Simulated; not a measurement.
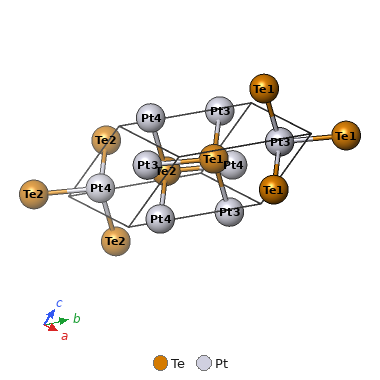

The system is TePt (R-3m, No. 166; 4 atoms in the cell); the picture shows the reference structure. The energy is mapped over volume and the cell's shape. First axis: volume per atom. Second axis: c/a of the conventional cell. Nothing is relaxed (fractional coordinates fixed). The grid has 5 × 5 points. Points are written as (first, second). Energies: meV/atom, counted from the lowest grid point. All numbers below come from an electronic-structure code, DFT PBEsol, scalar-relativistic, plane waves, PAW. Settings: cutoff 420 eV, k-mesh 15×15×15, gaussian smearing 0.15 eV, no spin polarisation.

Its coordinates:

```
CELL_PARAMETERS angstrom
1.98182 1.14421 6.61146
-1.98182 1.14421 6.61146
0.00000 -2.28841 6.61146
ATOMIC_POSITIONS crystal
Te 0.59847 0.59847 0.59847
Te 0.40153 0.40153 0.40153
Pt 0.86982 0.86982 0.86982
Pt 0.13018 0.13018 0.13018
```

The input of one point:

```yaml
crystal:
  lattice:
    - [1.9818228244, 1.1442059412, 6.6114628326]
    - [-1.9818228244, 1.1442059412, 6.6114628326]
    - [0.0, -2.2884118823, 6.6114628326]
  atoms:
    - { symbol: Te, position: [0.5984717212, 0.5984717212, 0.5984717212] }
    - { symbol: Te, position: [0.4015282788, 0.4015282788, 0.4015282788] }
    - { symbol: Pt, position: [0.869823868, 0.869823868, 0.869823868] }
    - { symbol: Pt, position: [0.130176132, 0.130176132, 0.130176132] }
basis:
  ecutwfc: 420
kpoints:
  mp_grid: { grid: [15, 15, 15] }
hamiltonian:
  xc: pbesol
  pseudopotentials: { kind: paw, paw: { folder: soft_1 } }
scf:
  occupations: { method: gaussian, width: 0.15 }
output:
  forces: true
  stress: true
  eigenvalues: true
```

Range: volume per atom from 20.69 to 24.29 Å³; c/a of the conventional cell from 4.436 to 5.645.

**What will the energy surface look like?**

The lowest grid point is at (22.49 Å³, 5.004). It is the only kind of minimum in the scanned range. The highest grid point, (20.69 Å³, 5.645), lies 143 meV/atom above the lowest. Round the minimum the valley is somewhat tilted: raising volume per atom shifts the best value of c/a of the conventional cell upwards (coupling k₁₂/√(k₁₁k₂₂) about −0.3).

```
c/a of the conventional cell ↓, volume per atom →  20.69  21.59  22.49  23.39  24.29
                                            5.645    143     69     35     34     58
                                            5.315    100     34      9     15     46
                                            5.004     71     16      0     14     51
                                            4.711     62     18     11     33     76
                                            4.436     76     43     45     74    124
```

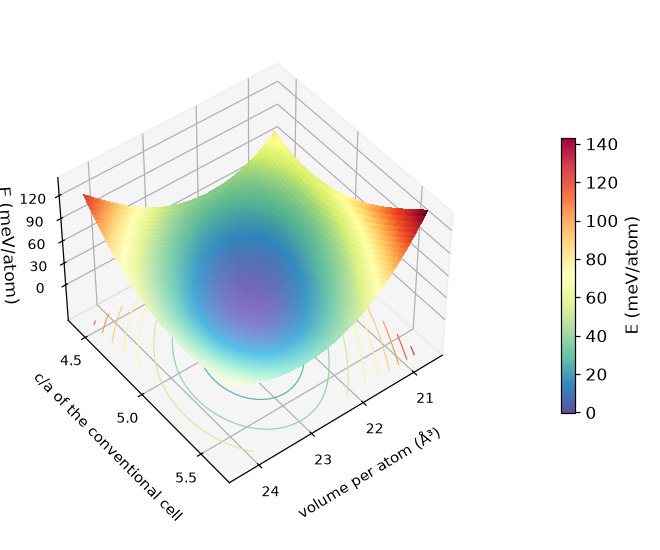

Drawn: a relief with its contours projected below. Between grid points the surface is interpolated.

Each point was launched as `dft run input.yaml --threads 2 --pin off --max-ram 4096MiB --backend cpu --events-out ev --progress --plain --runs-dir out`. The whole map (25 points run) took 28 min on 2 threads of Arm Neoverse N1, on a shared host.
